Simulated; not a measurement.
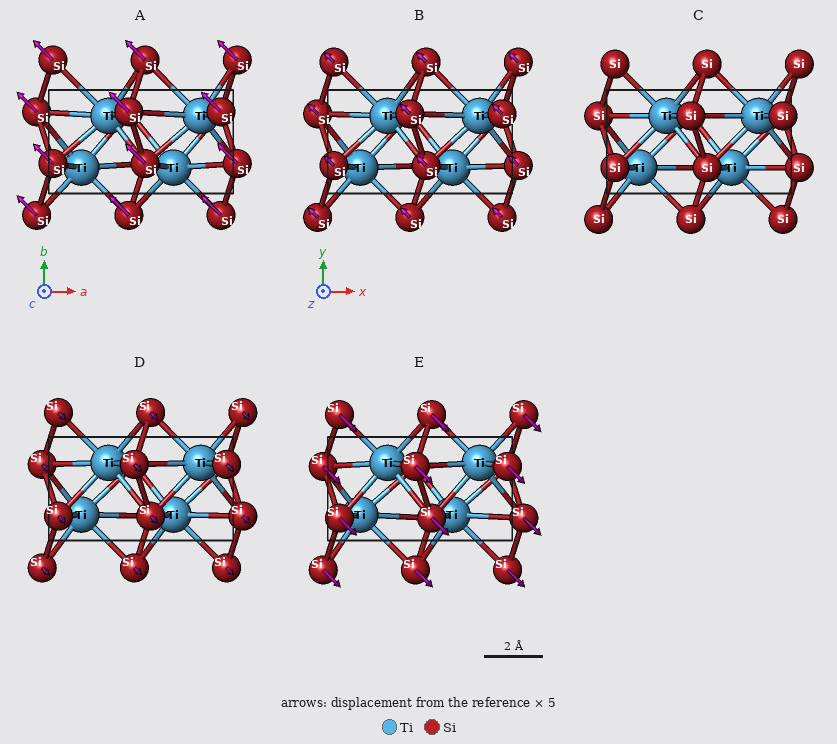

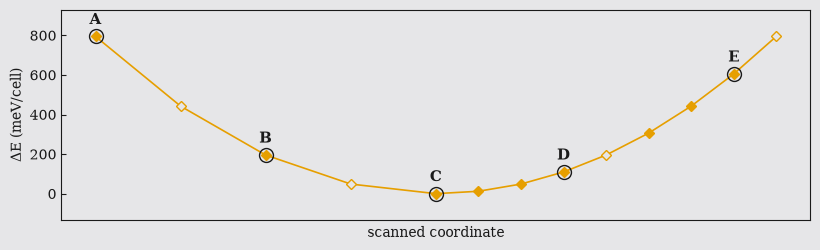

A scan of crystalline TiSi (Pnma) along one coordinate. Hollow markers are points alike by symmetry, not computed again. Style: ball-and-stick. Shown: the cell of the calculation, along the c axis. Purple arrows: displacements from the reference.

All numbers below come from DFT PBEsol, scalar-relativistic, plane waves, PAW. Set-up: plane-wave cutoff 420 eV; k-point mesh 6 × 12 × 8; occupations gaussian; smearing width 0.15 eV; no spin polarisation. Energies (free energies at the smearing named) are counted from the relaxed crystal.

What is being scanned?

Answer. The whole Si sublattice is shifted rigidly, along Cartesian [1 -1 0], all else fixed. In the frames the displacement is −0.20 Å (A), −0.10 Å (B), 0.00 Å (C), 0.075 Å (D), 0.175 Å (E). Of the computed points the lowest is at the displacement 0.00 Å, 0 meV/cell. The curvature at zero is about 39 eV/Å² per cell. The well is symmetric. At the highest point the shortest interatomic distance is 2.36 Å, against 2.39 Å in the reference. The distortion takes the space group from Pnma to Pc.

Time and hardware: 9 of the runs behind this (PBEsol single point; inputs of 8 atoms) took 21 s to 1.8 min of wall time each (median 76 s), on 2 threads of Arm Neoverse N1 or Intel Xeon Platinum 8259CL (Skylake/Cascade Lake). The hosts were shared, and the program was a development build.
